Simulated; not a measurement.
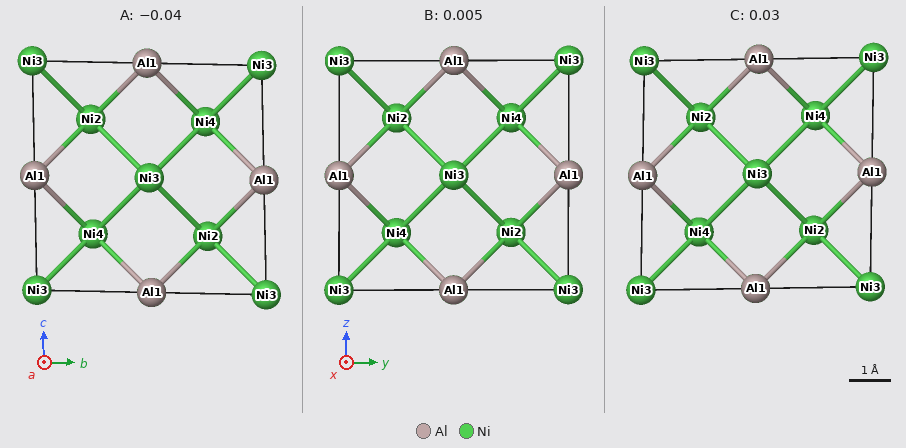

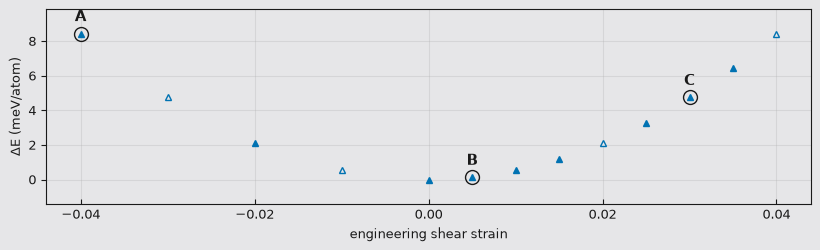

A scan of solid AlNi3 (Fm-3m): the cell is strained in shear in the yz plane, with the atoms kept at their fractional coordinates. x, y and z are the Cartesian axes of the input. The lettered frames are marked on the plot. Hollow markers are points alike by symmetry, not computed again. The picture is a ball-and-stick view of the conventional cell (4 times the calculation's cell), seen along the a axis. Lengths and directions refer to the drawn axes.

Method: DFT PBEsol, scalar-relativistic, plane waves, PAW. Settings: plane-wave cutoff 420 eV; k-point mesh 14 × 14 × 14; occupations gaussian; smearing width 0.15 eV; no spin polarisation. Energies (free energies at the smearing named) are counted from the relaxed crystal.

### Read off the main features of the energy profile.

The lowest computed point lies at the strain 0.00 (0.0 meV/atom). The curvature at zero strain, (1/V) d²E/dε², is about 150 GPa; it is C₄₄ with clamped ions. The distortion takes the space group from Fm-3m to Immm. At the strain −0.04 the cell of the drawing goes b 5.597 → 5.598 Å, c 5.597 → 5.598 Å, α 90.0° → 92.3°.

Time and hardware: 9 of the runs behind this (PBEsol single point; inputs of 4 atoms) needed 5 to 21 s of wall time each (median 15 s), on one thread of Intel Xeon 6975P-C (Granite Rapids). Launch command: `dft run input.yaml --threads 1 --pin off --max-ram 2560MiB --backend cpu --events-out ev --progress --plain --runs-dir out`. The hosts were shared, so the times are rough. The program was a development build.
